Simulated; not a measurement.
**Mo: 6 runs along one coordinate**

System: Mo (Cmcm, 2 atoms in the cell).
Method: DFT PBE, scalar-relativistic, plane waves, PAW, no spin polarisation.

The 6 runs differ only in the geometry, by a shift of atoms along one path in a fixed cell. The shift s is measured from run 4: Mo1 moves along the Cartesian direction (−0.71, 0.71, 0.00), and Mo2 with it in fixed proportion. The structure derives from an entry of the Crystallography Open Database.

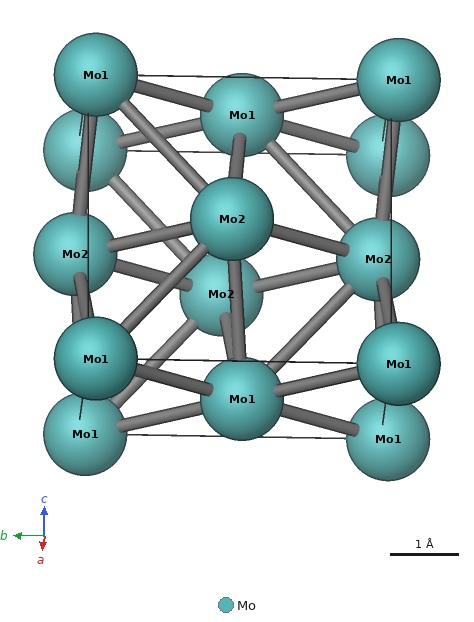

Figure 1. The structure of run 4 (ball-and-stick view of the cell 2 times as large as that of the calculation, set on its symmetry axes, seen at an oblique angle; atoms are numbered from 1 in the order of the input). An atom can appear more than once, as a periodic image.

### Input of run 4
```yaml
crystal:
  lattice:
    - [-1.5802194352, 1.5802194352, 1.5802194352]
    - [1.5802194352, -1.5802194352, 1.5802194352]
    - [3.1604388703, 3.1604388703, 0.0]
  atoms:
    - { symbol: Mo, position: [-0.0251704007, 0.0251704007, 0.0] }
    - { symbol: Mo, position: [0.5251704007, 0.4748295993, 0.5] }
basis:
  ecutwfc: 420
kpoints:
  mp_grid: { grid: [24, 24, 14] }
hamiltonian:
  xc: pbe
scf:
  occupations: { method: gaussian, width: 0.15 }
output:
  forces: true
  stress: true
  eigenvalues: true
```

Command:
```bash
dft run input.yaml --threads 2 --pin off --max-ram 5120MiB --backend cpu --events-out ev --progress --plain --runs-dir out
```

Run 5 differs from it as follows:
```diff
-    - { symbol: Mo, position: [-0.0251704007, 0.0251704007, 0.0] }
-    - { symbol: Mo, position: [0.5251704007, 0.4748295993, 0.5] }
+    - { symbol: Mo, position: [-0.0083901336, 0.0083901336, 0.0] }
+    - { symbol: Mo, position: [0.5083901336, 0.4916098664, 0.5] }
```

### Results, with one run withheld

| run | shift s of Mo1 (Å) | free energy per atom, from the lowest run given (meV) | pressure (GPa) | force along the path (eV/Å) |
| --- | --- | --- | --- | --- |
| 1 | −0.1500 | 235.22 | 3.93 | 2.986 |
| 2 | −0.1125 | 176.37 | 3.14 | 3.261 |
| 3 | −0.0750 | 114.30 | 2.37 | 3.320 |
| 4 | 0.0000 | 0.00 | 1.00 | 2.580 |
| 5 | 0.0750 | ? | ? | ? |
| 6 | 0.2625 | 53.64 | 1.64 | −3.098 |

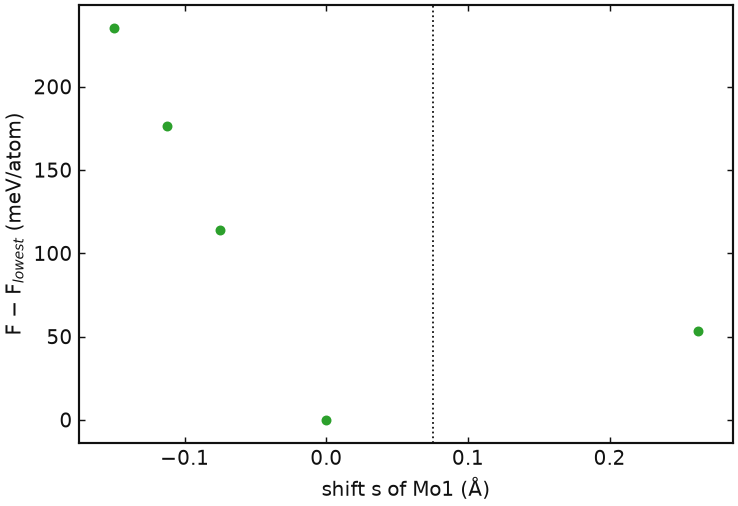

Figure 2. Free energy per atom of the runs given; the dotted line marks run 5.

Estimate the energy of run 5 from the others.

A cubic polynomial in the coordinate, fitted to the 5 runs given, misses them by at most 0.38 meV per atom. With x = s + 0.0150, it reads F = 21.03 − 1447.2 x + 2544.7 x² + 11150 x³ (meV per atom). At run 5 it gives −80.48 meV per atom, and the run itself gives −68.39. The slope of the fit gives a force −dF/ds of 1.436 eV/Å along the path (summed over the atoms that move), and the printed forces give 0.965 eV/Å. The fit has its minimum at s = 0.1304 Å. The fit misses that run by 12.09 meV per atom.

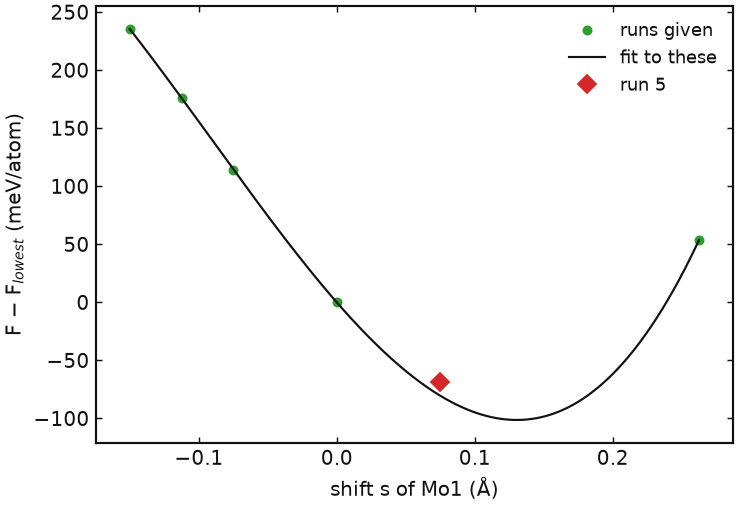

Figure 3. The fit and the withheld run.

### Output, shortened to warnings, some set-up lines, iterations and results (run 5)
```
Basis set: ecut = 420 eV, 633 PW (Γ), exchange–correlation on 40×40×60 points (8 copies of the dense FFT grid, shifted against one another)
Symmetry: 8 space group operations
k-points: 1256 of 8064
Initial density: superposition of atomic densities (neutral atoms: chi_scale 0, normalization atom), corrected by the library's trained network
[...]
SCF iter   1: F=—  HF=-9912.032161 eV  |F-HF|=—  |Δ(HF+E_count)|=         —  Δρ=2.76e-3  dr2=1.29e-3  ethr=1.77e-3  ⟨swp⟩=5.1  Hψ=99867  notcnv=0
SCF iter   2: F=—  HF=-9912.032057 eV  |F-HF|=—  |Δ(HF+E_count)|=   1.05e-4  Δρ=1.68e-3  dr2=4.67e-4  ethr=4.61e-6  ⟨swp⟩=2.2  Hψ=42624  notcnv=0
SCF iter   3: F=—  HF=-9912.032041 eV  |F-HF|=—  |Δ(HF+E_count)|=   1.60e-5  Δρ=3.85e-4  dr2=3.71e-5  ethr=1.67e-6  ⟨swp⟩=1.1  Hψ=23944  notcnv=0
SCF iter   4: F=—  HF=-9912.032060 eV  |F-HF|=—  |Δ(HF+E_count)|=   1.91e-5  Δρ=1.37e-4  dr2=2.01e-6  ethr=1.32e-7  ⟨swp⟩=2.4  Hψ=38710  notcnv=0
SCF iter   5: F=—  HF=-9912.032061 eV  |F-HF|=—  |Δ(HF+E_count)|=   1.34e-6  Δρ=4.37e-5  dr2=4.18e-7  ethr=7.17e-9  ⟨swp⟩=2.0  Hψ=40228  notcnv=0
SCF iter   6: F=-9912.032061 eV  HF=-9912.032061 eV  |F-HF|=4.11e-8  |Δ(HF+E_count)|=   1.61e-7  Δρ=1.61e-5  dr2=4.79e-8  ethr=3.57e-10  ⟨swp⟩=4.2  Hψ=79479  notcnv=0
SCF 1 converged in 6 iterations: F = -9912.032061 eV  dr2 = 4.79e-8
SCF converged after 6 iterations
Free energy (F): -9912.032061 eV
Harris-Foulkes:  -9912.032061 eV  (|F-HF|=4.11e-8)
Internal energy: -9912.017052 eV  (E = F + TS)
E sigma→0 (E₀):  -9912.024557 eV
Entropy (-TS):   -0.015008 eV (-7.504 meV/atom)
Fermi energy:    20.890133 eV
--- Per-component energies (eV) ---
  E_band       = -116.036043
  E_kinetic    = 881.284671
  E_local      = -1581.700002  (includes V_loc(G=0)·N_el)
  E_nonlocal   = 285.105002
  E_hartree    = 522.489388
  E_xc         = -366.988257
  E_vxc        = -458.031788  (∫ρ·V_xc dr)
  E_paw        = -6402.359866  (= ΣΔE_a)
  E_vpaw       = -287.663773  (= ΣTr[D̂ρ^β])
  E_aug_tail   = 0.000084  (compensation charges beyond the density's cutoff)
  E_ewald      = -3249.848073
  E_smearing   = -0.015008  (= −TS)
  E_closure    = 0.000000  (closes the sum)
  Σ components = -9912.032061   (vs F -9912.032061, Δ=0.00e0)
--- Forces (eV/Å), atoms counted from 1 ---
  atom   1  Mo    -0.34113049     0.34113049     0.00000000
  atom   2  Mo     0.34113049    -0.34113049     0.00000000
  max |Σ_I F_I| component: 1.11e-16 eV/Å
--- Stress (GPa, compression-positive) ---
        0.256540       0.443110       0.000000
        0.443110       0.256540      -0.000000
        0.000000       0.000000       0.130857
  P = ⅓ Tr σ = 0.2146 GPa (2.146 kbar)
```

Timing: 5 timed runs behind this (PBE single point; inputs of 2 atoms) took 15 to 16 s of wall time each (median 16 s), on 2 threads of Arm Neoverse V1. The hosts were shared with other jobs. The program was a development build.
